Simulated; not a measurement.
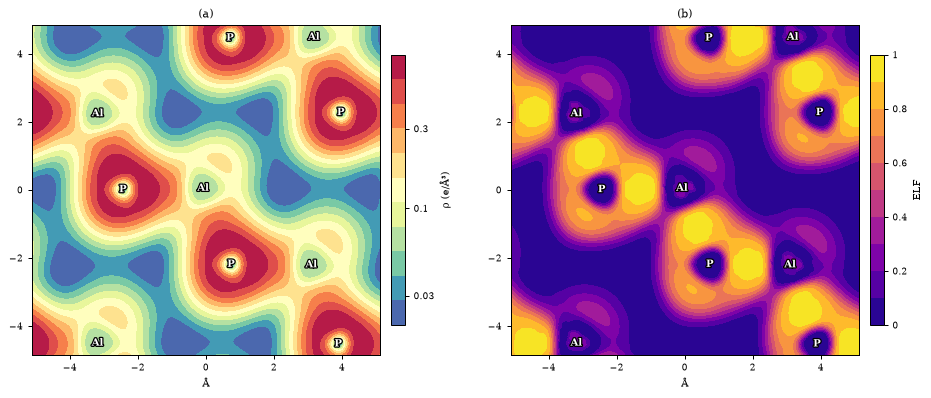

*Al$_{15}$P$_{17}$ (cell charge +2, with a compensating background) (cell with a defect). (a) valence pseudo-density; (b) ELF on the (100) plane of the calculation cell.*

Method: DFT PBE, scalar-relativistic, plane waves, PAW.

In a PAW calculation such maps are meaningful between the atoms, not at the nuclei.

What do the fields say about this system?

The plane passes through Al and P nuclei.
Al–P (2.36 Å): the density is about 0.52 e/Å³ at the midpoint; the ELF peaks at about 0.95 between the atoms; localised, covalent bonding.
Al–P (2.46 Å): ρ at the midpoint is about 0.45 e/Å³; the ELF peaks at about 0.95 between the atoms (a covalent bond).
Between the atoms the lowest density in this plane is 0.02 e/Å³.

Metal or insulator at this level of theory?

It is gapped, with a Kohn–Sham gap of 1.6 eV on the k-point mesh, an upper bound to the gap of this method.

Cost: the PBE relaxation behind this (32 atoms in its input) took 40 s (wall time) on 4 threads of Arm Neoverse N1, with a peak memory of 0.95 GiB. The host was shared, and the program was a development build.
